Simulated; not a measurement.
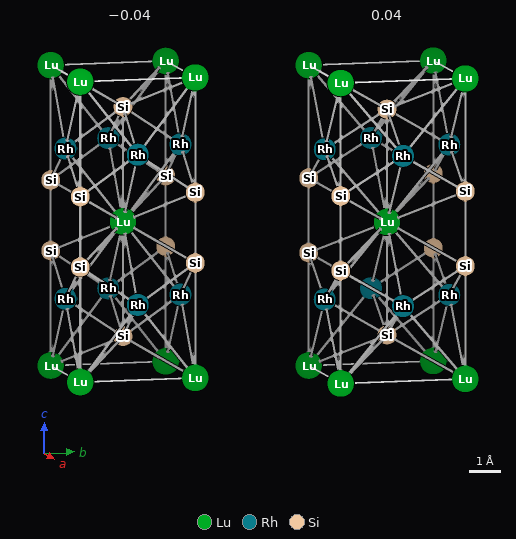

Solid LuSi2Rh2 (set up in I4/mmm), held at several strains, with the atoms relaxed (per unit of the tabulated number the cell is strained by 1.0 along b, 1.0 along a). The picture shows the first and the last member. The picture is a ball-and-stick view of the conventional cell (2 times the calculation's cell), seen slightly off an axis. Lengths and directions refer to the drawn axes.

Computed with an electronic-structure code: PBEsol, built-in PAW. (plane-wave cutoff 420 eV; k-point mesh 8 × 8 × 8; occupations fermi-dirac; smearing width 0.05 eV; no spin polarisation; atoms relaxed in a fixed cell; force threshold 0.01 eV/Å)

| strain | energy (meV/atom) |
| --- | --- |
| −0.04 | 51.54 |
| −0.02 | 7.34 |
| −0.01 | −0.51 |
| 0 | 0.00 |
| 0.01 | 8.03 |
| 0.02 | ? |
| 0.04 | 70.79 |

Fill in the missing row.

A parabola through three neighbouring rows (0, 0.01, 0.04) gives, with Lagrange weights, (−0.5000)(0.00) + (1.3333)(8.03) + (0.1667)(70.79) = 22.51 meV/atom. The calculation gives 22.91 meV/atom. The estimate is 0.40 meV/atom too low. The lowest tabulated energy lies at −0.01, so the unstrained cell isn't a minimum along this strain at this level. From the first member to the last: Lu–Si 2.954 → 3.188 Å, Rh–Rh 2.719 → 2.945 Å, Si–Si 2.309 → 2.442 Å.

The whole series:

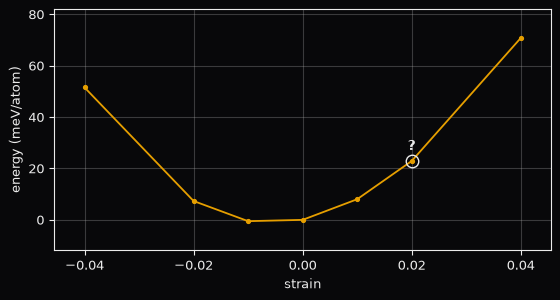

Time and hardware: 7 timed runs behind this (PBEsol relaxation; inputs of 5 atoms) took 62 s to 1.8 min of wall time each (median 68 s), on one thread of Intel Xeon at 2.3 GHz. Launch command: `dft run input.yaml --threads 1 --pin off --max-ram 3584MiB --backend cpu --events-out ev --progress --plain --runs-dir out`. The hosts were shared, and the program was a development build.
